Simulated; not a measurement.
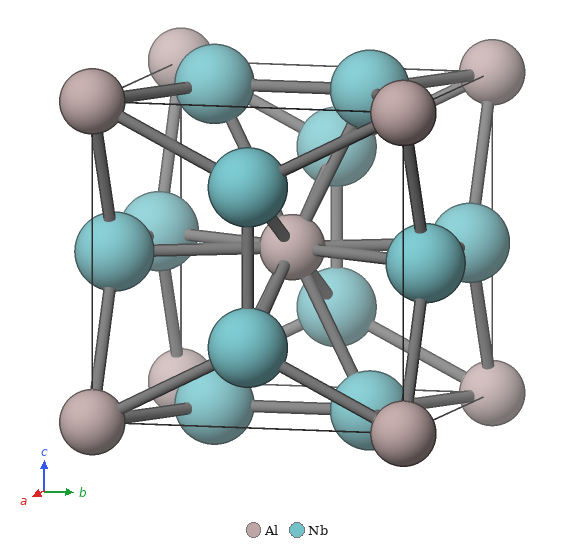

The figure gives a ball-and-stick picture of the atoms, viewed slightly off an axis. The wireframe shows the conventional unit cell. Cell: a = 5.20 Å, b = 5.20 Å, c = 5.20 Å, α = 90.00°, β = 90.00°, γ = 90.00°.

The starting point was a structure listed in the Materials Project. Earlier steps of the study may have refined or changed the cell and positions. A calculation with the program used it as input.

### What structure is drawn here?

Its composition is Nb3Al. It is primitive cubic, space group Pm-3n (No. 223). The prototype is Cr₃Si (A15) type. One cell contains 6 Nb, 2 Al, 8 atoms in all. Al is surrounded by twelve Nb at about 2.9 Å. Nb bonds to four Al and two Nb (about 2.9 Å to Al, 2.6 Å to Nb). Not all metal-metal contacts are counted. The bonds build a three-dimensional framework.

Method used: DFT PBE, scalar-relativistic, plane waves, PAW. It ran with a basis cut at 420 eV, Brillouin-zone sampling on an 8×8×8 mesh, Gaussian smearing of 0.1 eV, no spin polarisation.

### What does the calculation say: metal or gapped?

A metal: bands cross the Fermi level.

### What are the atomic charges by Bader's partition?

Nb +0.04 e; Al -0.13 e.

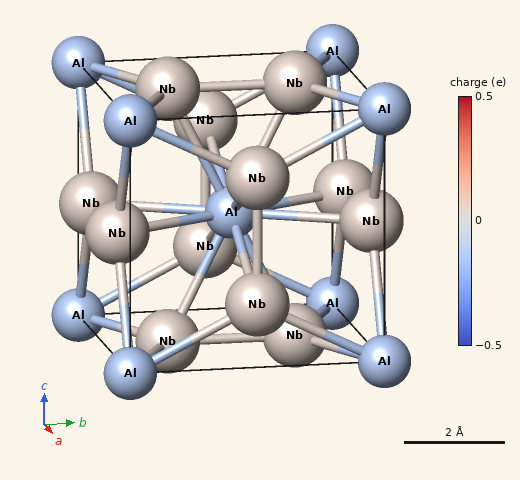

The atoms coloured by those charges. The run's cell of 8 atoms is drawn.

### Is this an equilibrium geometry for the method given?

Yes. All forces vanish to within 0.01 eV/Å. The pressure is 0.0 GPa, close to zero.

Run time: the PBE single point behind this (8 atoms in its input) needed 34 s (wall time) on 2 threads of Intel Xeon 6975P-C (Granite Rapids), with a peak memory of 0.72 GiB. The command was `dft run input.yaml --threads 2 --pin off --max-ram 5120MiB --backend cpu --events-out ev --progress --plain --runs-dir out`. The host was shared with other jobs. The program was a development build.
